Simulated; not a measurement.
## Single-point calculation, with input and output: BaCeO3

System: BaCeO3 (R-3c, 10 atoms in the cell).
Method: DFT PBEsol, scalar-relativistic, plane waves, PAW, no spin polarisation.

The structure derives from an entry of the Crystallography Open Database. Figures and captions count atoms from 1; the log counts them from 0 in places.

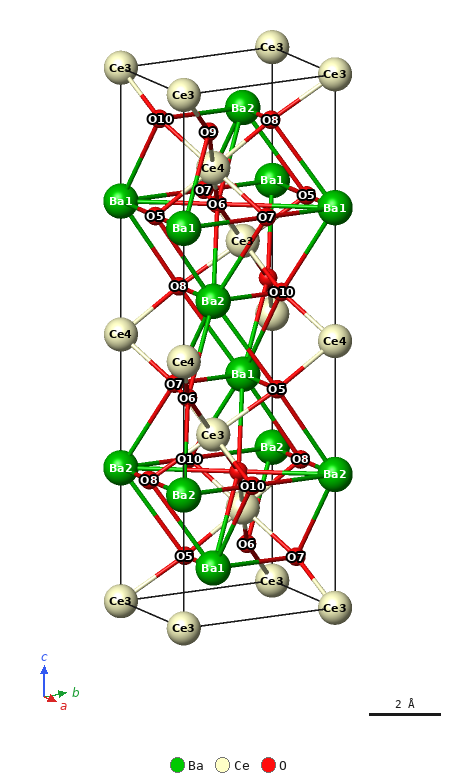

**Figure 1.** The structure (ball-and-stick view of the cell 3 times as large as that of the calculation, set on its symmetry axes, seen slightly off an axis; atoms are numbered from 1 in the order of the input).

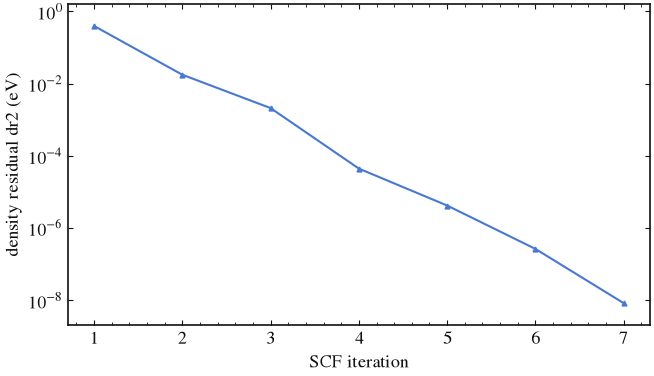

**Figure 2.** Convergence of the self-consistent field: density residual dr2 against the SCF iteration. The residual falls at every step.

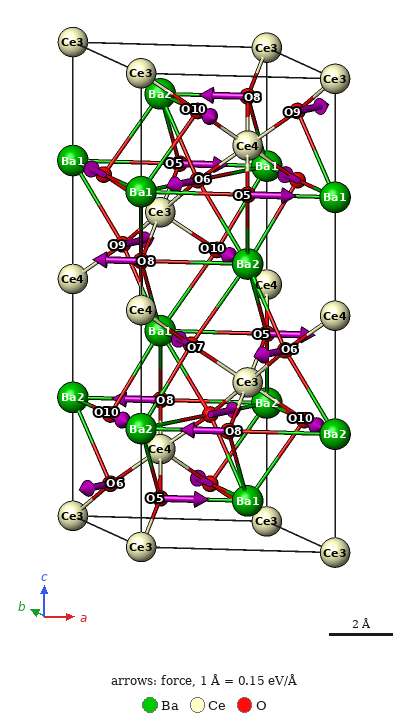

**Figure 3.** Forces on the atoms as pink arrows (ball-and-stick view of the cell 3 times as large as that of the calculation, set on its symmetry axes, seen slightly off an axis; atoms are numbered from 1 in the order of the input). The largest act on all 6 O atoms (0.24 eV/Å). The geometry is not a stationary point of this energy.

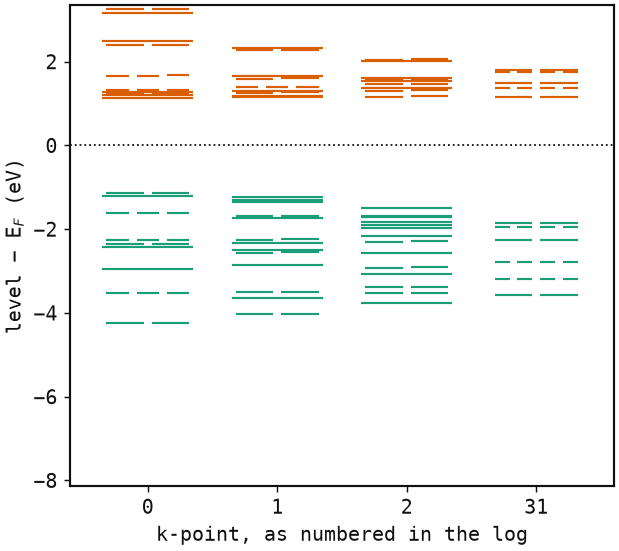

**Figure 4.** Kohn–Sham levels near the Fermi level (dotted) at the few k-points that the log prints; levels within 0.02 eV of each other stand side by side. Among these points the highest filled and lowest empty levels are 2.27 eV apart, which is the gap on the mesh.

These pictures come from the run below.

### The input
```yaml
crystal:
  lattice:
    - [3.14129676, 1.81362853, 5.11694269]
    - [-3.14129676, 1.81362853, 5.11694269]
    - [0.0, -3.62725706, 5.11694269]
  atoms:
    - { symbol: Ba, position: [0.75, 0.75, 0.75] }
    - { symbol: Ba, position: [0.25, 0.25, 0.25] }
    - { symbol: Ce, position: [0.0, 0.0, 0.0] }
    - { symbol: Ce, position: [0.5, 0.5, 0.5] }
    - { symbol: O, position: [0.29914, 0.20086, 0.75] }
    - { symbol: O, position: [0.20086, 0.75, 0.29914] }
    - { symbol: O, position: [0.75, 0.29914, 0.20086] }
    - { symbol: O, position: [0.70086, 0.79914, 0.25] }
    - { symbol: O, position: [0.79914, 0.25, 0.70086] }
    - { symbol: O, position: [0.25, 0.70086, 0.79914] }
basis:
  ecutwfc: 420
kpoints:
  mp_grid: { grid: [6, 6, 6] }
hamiltonian:
  xc: pbesol
scf:
  occupations: { method: gaussian, width: 0.1 }
output:
  forces: true
  stress: true
  eigenvalues: true
```

Launch command:
```bash
dft run input.yaml --threads 8 --pin off --max-ram 14336MiB --backend cpu --events-out ev --progress --plain --runs-dir out
```

### Output
```
band count auto-derived: 59 (N_el = 80.0; filled up to band 40; 50 by the electrons, moments and atoms)
Engine: dft, aarch64-unknown-linux-gnu
Pseudopotentials: kind: paw
Pseudopotential: Ba, paw, valence charge 10, recommended cutoff 420 eV (normal), Ba.paw
Pseudopotential: Ce, paw, valence charge 12, recommended cutoff 420 eV (normal), Ce.paw
Pseudopotential: O, paw, valence charge 6, recommended cutoff 420 eV (normal), O.paw
Functional definition: PBEsol
  exchange = pbesol_x
  correlation = pbesol_c
Crystal: 10 atoms, lattice volume = 174.912 Å³
Basis set: ecut = 420 eV, 3479 PW (Γ), exchange–correlation on 90×90×90 points (8 copies of the dense FFT grid, shifted against one another)
Bands: 59, of which v1, the nominal top of the filled ones, is band 40 counted from 1 (39 counted from 0)
Symmetry: 12 space group operations
Space group: R-3c (ITA 167), of the structure as read, at distance tolerance 5.6e-5 Å
k-points: 32 of 216
Non-local potential: Ba, projectors of the file, l = 0: 3, l = 1: 2, l = 2: 2, l = 3: 2
Non-local potential: Ce, projectors of the file, l = 0: 3, l = 1: 2, l = 2: 2, l = 3: 3
Non-local potential: O, projectors of the file, l = 0: 2, l = 1: 2, l = 2: 1
PAW form: soft (Blöchl's): semilocal exchange-correlation on the pseudo side does not see the compensation charge
PAW frozen core: Ba, regenerated for the run's functional, and the local potential with it (the file was generated under x = pbe(κ = 0.804, μ = 0.2195149727645171), c = pbe(β = 0.06672455060314922))
PAW frozen core: Ce, regenerated for the run's functional, and the local potential with it (the file was generated under x = pbe(κ = 0.804, μ = 0.2195149727645171), c = pbe(β = 0.06672455060314922))
PAW frozen core: O, regenerated for the run's functional, and the local potential with it (the file was generated under x = pbe(κ = 0.804, μ = 0.2195149727645171), c = pbe(β = 0.06672455060314922))
PAW one-centre angular grid: Ba, 194 points (default); XC on 64 Gauss nodes
PAW one-centre angular grid: Ce, 590 points (default); XC on 64 Gauss nodes
PAW one-centre angular grid: O, 110 points (default); XC on 64 Gauss nodes
Initial density: superposition of atomic densities (neutral atoms: chi_scale 0, normalization atom), corrected by the library's trained network
Initial wavefunctions: pseudopotential atomic-orbital guess
Functional: x = pbesol(κ = 0.804, μ = 0.12345679012345678), c = pbesol(β = 0.046)
SCF iter   1: F=—  HF=-28076.587685 eV  |F-HF|=—  |Δ(HF+E_count)|=         —  Δρ=1.56e-2  dr2=3.94e-1  ethr=1.77e-3  ⟨swp⟩=8.0  Hψ=8853  notcnv=0  defer=5
preconditioner: auto → Resta (q_TF=auto, 2.395 Å⁻¹)  ε∞=5.7  [insulator: Δε(μ)=2.174 eV  Ē_g=11.045 eV  σ=0.100 eV  W_gap=1.00  n_scr=50 (ndim 8)  ℏωp=23.8 eV  f_vac=0.002  D(μ)=0.00/eV (n_scr^D=0)  ε∞_Penn≈5.7]
SCF iter   2: F=—  HF=-28076.508904 eV  |F-HF|=—  |Δ(HF+E_count)|=   7.88e-2  Δρ=3.05e-3  dr2=1.76e-2  ethr=4.93e-4  ⟨swp⟩=2.0  Hψ=3191  notcnv=0  defer=267
SCF iter   3: F=—  HF=-28076.506474 eV  |F-HF|=—  |Δ(HF+E_count)|=   2.43e-3  Δρ=1.29e-3  dr2=2.10e-3  ethr=2.20e-5  ⟨swp⟩=2.0  Hψ=2704  notcnv=0  defer=267
SCF iter   4: F=—  HF=-28076.506278 eV  |F-HF|=—  |Δ(HF+E_count)|=   1.96e-4  Δρ=1.51e-4  dr2=4.44e-5  ethr=2.62e-6  ⟨swp⟩=2.1  Hψ=2326  notcnv=0  defer=267
SCF iter   5: F=—  HF=-28076.506420 eV  |F-HF|=—  |Δ(HF+E_count)|=   1.42e-4  Δρ=5.02e-5  dr2=4.22e-6  ethr=5.56e-8  ⟨swp⟩=2.0  Hψ=2843  notcnv=0  defer=267
SCF iter   6: F=—  HF=-28076.506421 eV  |F-HF|=—  |Δ(HF+E_count)|=   9.56e-7  Δρ=8.54e-6  dr2=2.66e-7  ethr=5.27e-9  ⟨swp⟩=2.0  Hψ=2311  notcnv=0  defer=267
SCF iter   7: F=-28076.506421 eV  HF=-28076.506421 eV  |F-HF|=1.62e-9  |Δ(HF+E_count)|=   3.49e-8  Δρ=1.74e-6  dr2=8.38e-9  ethr=1.25e-10  ⟨swp⟩=12.1  Hψ=9894  notcnv=0
SCF 1 converged in 7 iterations: F = -28076.506421 eV  dr2 = 8.38e-9
  greatest PAW one-centre occupation: 0.989 electrons in one spin orbital (limit 2), on the Ce atom at site 3 (counted from 0), in its partial waves of l = 0
SCF converged after 7 iterations
Free energy (F): -28076.506421 eV
Harris-Foulkes:  -28076.506421 eV  (|F-HF|=1.62e-9)
Internal energy: -28076.506421 eV  (E = F + TS)
E sigma→0 (E₀):  -28076.506421 eV
Fermi energy:    9.889596 eV
--- Per-component energies (eV) ---
  E_band       = -81.106689
  E_kinetic    = 2156.575330
  E_local      = -3475.606394  (includes V_loc(G=0)·N_el)
  E_nonlocal   = 284.127332
  E_hartree    = 1253.323563
  E_xc         = -1231.542156
  E_vxc        = -1348.199272  (∫ρ·V_xc dr)
  E_paw        = -21955.577740  (= ΣΔE_a)
  E_vpaw       = -204.666938  (= ΣTr[D̂ρ^β])
  E_aug_tail   = 0.014369  (compensation charges beyond the density's cutoff)
  E_ewald      = -5108.787910
  E_core_change = 0.967185  (= ΣΔE_core)
  E_smearing   = -0.000000  (= −TS)
  E_closure    = 0.000000  (closes the sum)
  Σ components = -28076.506421   (vs F -28076.506421, Δ=0.00e0)
--- Forces (eV/Å), atoms counted from 1 ---
  atom   1  Ba     0.00000000     0.00000000     0.00000000
  atom   2  Ba    -0.00000000    -0.00000000     0.00000000
  atom   3  Ce     0.00000000    -0.00000000    -0.00000000
  atom   4  Ce     0.00000000     0.00000000     0.00000000
  atom   5  O      0.23876060     0.00000000     0.00000000
  atom   6  O     -0.11938030    -0.20677275     0.00000000
  atom   7  O     -0.11938030     0.20677275    -0.00000000
  atom   8  O     -0.23876060     0.00000000    -0.00000000
  atom   9  O      0.11938030     0.20677275     0.00000000
  atom  10  O      0.11938030    -0.20677275     0.00000000
  max |Σ_I F_I| component: 2.78e-17 eV/Å
--- Stress (GPa, compression-positive) ---
       -3.379382       0.000000       0.000000
        0.000000      -3.379382      -0.000000
       -0.000000      -0.000000      -3.441106
  P = ⅓ Tr σ = -3.4000 GPa (-34.000 kbar)
--- Band table (eV; the first three rows and the last of 32) ---
  k-point 0: bands = ["-23.3582", "-23.2820", "-17.0082", "-16.9537", "-9.0715", "-9.0715", "-9.0260", "-7.1511", "-7.1511", "-6.8176", "-6.5509", "-6.5509", "-6.5403", "-3.2292", "-3.2271", "-3.2271", "-2.4266", "-2.3519", "-2.3519", "-2.0945", "-2.0028", "-2.0028", "5.6588", "5.6588", "6.3591", "6.3706", "6.3706", "6.9291", "7.4646", "7.5235", "7.5235", "7.6323", "7.6352", "7.6352", "8.2798", "8.2804", "8.2804", "8.6911", "8.7549", "8.7549", "11.0290", "11.0910", "11.1385", "11.1385", "11.1586", "11.2090", "11.2140", "11.2140", "11.5547", "11.5547", "11.5630", "12.2976", "12.2976", "12.3748", "13.0534", "13.1436", "13.1436", "13.2835", "13.2835"]
  k-point 1: bands = ["-23.3530", "-23.2871", "-17.0053", "-16.9574", "-9.0103", "-9.0075", "-8.9663", "-7.5639", "-7.5537", "-7.3641", "-6.0619", "-6.0524", "-5.9649", "-3.4144", "-3.3901", "-3.3869", "-2.3920", "-2.3203", "-2.2774", "-2.1033", "-2.0241", "-1.9949", "5.8614", "5.8670", "6.2566", "6.3847", "6.3944", "7.0279", "7.3259", "7.3326", "7.3869", "7.5650", "7.6343", "7.6431", "8.1674", "8.2115", "8.2153", "8.5358", "8.5849", "8.6470", "11.0370", "11.0808", "11.1529", "11.1633", "11.1789", "11.2729", "11.2761", "11.2832", "11.4831", "11.4884", "11.5359", "12.1719", "12.1739", "12.2274", "13.2983", "13.3029", "13.4910", "13.5494", "13.6328"]
  k-point 2: bands = ["-23.3389", "-23.3009", "-16.9965", "-16.9680", "-8.8175", "-8.8144", "-8.7848", "-8.0813", "-8.0657", "-7.9640", "-5.3300", "-5.2954", "-5.2320", "-3.9066", "-3.8547", "-3.8387", "-2.3127", "-2.2508", "-2.1371", "-2.1334", "-2.0568", "-1.9682", "6.1281", "6.3677", "6.3729", "6.5017", "6.5075", "6.8139", "6.9718", "6.9880", "7.3235", "7.5929", "7.6059", "7.7266", "7.9072", "7.9938", "8.0530", "8.1713", "8.1986", "8.3828", "11.0486", "11.0642", "11.1913", "11.2011", "11.2616", "11.3516", "11.3607", "11.4253", "11.4481", "11.4548", "11.4914", "11.9130", "11.9347", "11.9427", "13.7002", "13.7168", "14.1827", "14.3858", "14.4517"]
  k-point 31: bands = ["-23.3198", "-23.3198", "-16.9827", "-16.9827", "-8.5148", "-8.5148", "-8.5148", "-8.5148", "-8.4202", "-8.4202", "-4.5595", "-4.5595", "-4.5595", "-4.5595", "-4.4938", "-4.4938", "-2.1478", "-2.1478", "-2.1478", "-2.1478", "-2.0639", "-2.0639", "6.3284", "6.3284", "6.7023", "6.7023", "6.7023", "6.7023", "7.1010", "7.1010", "7.1010", "7.1010", "7.6309", "7.6309", "7.9320", "7.9320", "7.9320", "7.9320", "8.0301", "8.0301", "11.0565", "11.0565", "11.2614", "11.2614", "11.2614", "11.2614", "11.3822", "11.3822", "11.6388", "11.6388", "11.6388", "11.6388", "11.6883", "11.6883", "14.2870", "14.2870", "14.2870", "14.2870", "14.7583"]
```

### Results in brief

- outcome: converged
- space group (tolerance 0.01 Å): R-3c (167)
- electrons treated: 80
- free energy: −28076.5064 eV
- Fermi energy: 9.890 eV
- gap on the k-point mesh: 2.27 eV
- pressure: −3.40 GPa
- largest force (length of the vector): 0.239 eV/Å
- hardware: 8 threads of Arm Neoverse V1, 24 GiB of memory available, shared host
- wall time: 3.2 s (CPU time 23 s)
- peak memory: 0.95 GiB
